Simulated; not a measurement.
```
CELL_PARAMETERS angstrom
6.50973 0.00000 0.00000
0.00000 0.00000 -6.50973
0.00000 6.50973 0.00000
ATOMIC_POSITIONS crystal
Mg 0.50000 0.50000 0.00000
Mg 0.00000 0.50000 0.50000
Mg 0.00000 0.00000 0.00000
Mg 0.50000 0.00000 0.50000
Te 0.75000 0.75000 0.25000
Te 0.25000 0.75000 0.75000
Te 0.25000 0.25000 0.25000
Te 0.75000 0.25000 0.75000
```

Space group F-43m; a cell that goes back to a database of computed crystals (as listed there, or changed since), not necessarily the ambient phase; started from the database structure prototype, which need not be the ambient phase.

Method: DFT, PBE, plane waves, PAW.

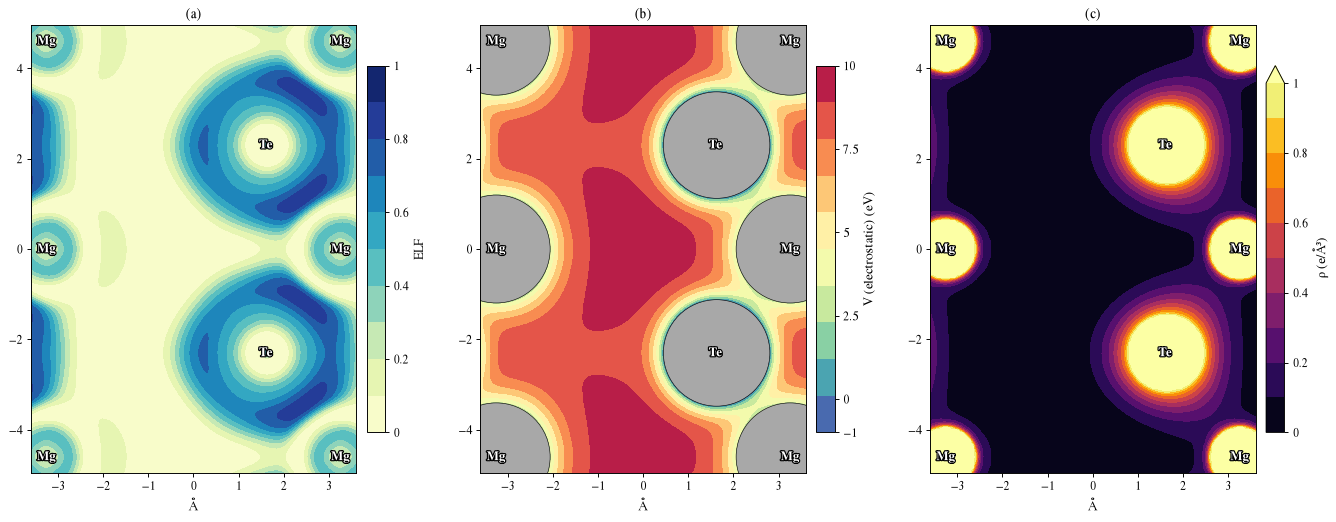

MgTe. (a) ELF; (b) electrostatic potential energy of an electron; (c) valence charge density (pseudo) on the (101) plane of the conventional cell. Grey discs cover the atomic cores in the potential map.

Core electrons are frozen (PAW), and the valence fields are smoothed inside the atomic spheres.

Question: What does the map show?

Answer: The plane passes through Mg and Te nuclei.
Mg–Te (2.82 Å): the density is about 0.3 e/Å³ at the midpoint; the ELF peaks at about 0.85 in the valence shell of Te, 1.4 Å from its nucleus, and is about 0.85 at the midpoint.
Between the atoms the lowest density in this plane is 0.007 e/Å³.
Outside the cores the potential energy rises away from the atoms and is highest about 2.7 Å from the nearest atoms; its zero is arbitrary.

Question: Does the calculation give a band gap?

Answer: It is gapped, with a Kohn–Sham gap of 2.3 eV on the k-point mesh (the band edges may lie off the mesh, which would make the gap smaller).

Time and hardware: a run of the PBE relaxation behind this (2 atoms in its input) took 3.2 s of wall time on 2 threads of Arm Neoverse V2, with a peak memory of 0.33 GiB. Launch command: `dft run input.yaml --threads 2 --pin off --max-ram 2211MiB --backend cpu --events-out ev --progress --plain --runs-dir out`. The host was shared, and the program was a development build.
